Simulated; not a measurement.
System: TaSi₂, space group P6_422 (No. 181).

Structure:
```xyz
18
Lattice="-4.7800 0.0000 0.0000 -2.3900 -4.1396 0.0000 0.0000 0.0000 13.1095" Properties=species:S:1:pos:R:3 pbc="T T T"
Ta   -2.3900    0.0000    9.8321
Ta   -2.3900    0.0000    3.2774
Ta   -5.9750   -2.0698    1.0925
Ta   -5.9750   -2.0698    7.6472
Ta   -3.5850   -2.0698   12.0171
Ta   -3.5850   -2.0698    5.4623
Si   -2.3900   -2.8292    9.8321
Si   -2.3900   -2.8292    3.2774
Si   -3.5248   -3.4844    1.0925
Si   -3.5248   -3.4844    7.6472
Si   -1.1348   -0.6552   12.0171
Si   -1.1348   -0.6552    5.4623
Si   -4.7800   -1.3104    9.8321
Si   -4.7800   -1.3104    3.2774
Si   -3.6452   -0.6552    1.0925
Si   -3.6452   -0.6552    7.6472
Si   -6.0351   -3.4844   12.0171
Si   -6.0351   -3.4844    5.4623
```

Computed with an electronic-structure code: rigid opening of a crystal across a plane by lengthening cell vector c along the normal, one cut a cell, unrelaxed, by plane-wave density functional theory with PAW datasets, free energies less that of the undisturbed cell; scalar-relativistic. Level: r2SCAN, no spin polarisation.

- wave cutoff: 500 eV
- k mesh: 9×9×3
- occupations: Gaussian
- smearing width: 0.15 eV
- k shift: (0, 0, 0) (mesh steps)
- start: relaxed
- height of the cut: 0 (fraction of cell vector c)

Describe the result: the separation energy against opening. The opening takes the values 0.0, 0.5, 1.0, 2.0, 3.0, 6.0 Å.

The energy levels off at about 5240 mJ/m², the work of separating the two rigid halves, or 2620 mJ/m² for each new face on average. The separation energy rises from 0.0 mJ/m² at opening 0.0 Å to 5237.8 mJ/m² at 6.0 Å. The greatest sampled traction is 39 GPa. The opening at greatest traction is 0.5 Å. The spacing at cut is 2.18 Å.

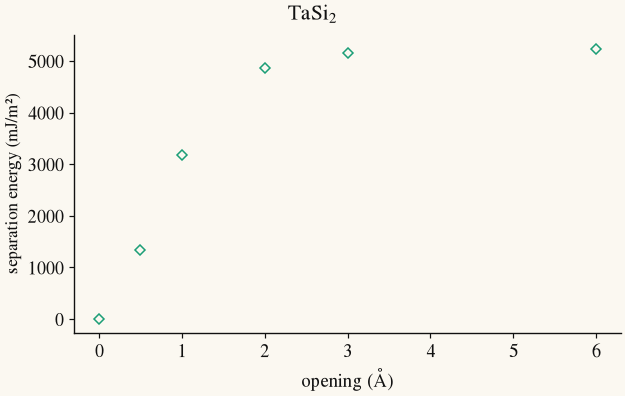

Timing: 6 of the runs behind this (r2SCAN single point; inputs of 18 atoms) needed 66 s to 2.5 min of wall time each (median 2.1 min), on 2 threads of Arm Neoverse V2. Launch command: `dft run input.yaml --threads 2 --pin off --max-ram 5120MiB --backend cpu --events-out ev --progress --plain --runs-dir out`. The hosts were shared, so the times are rough. The program was a development build.
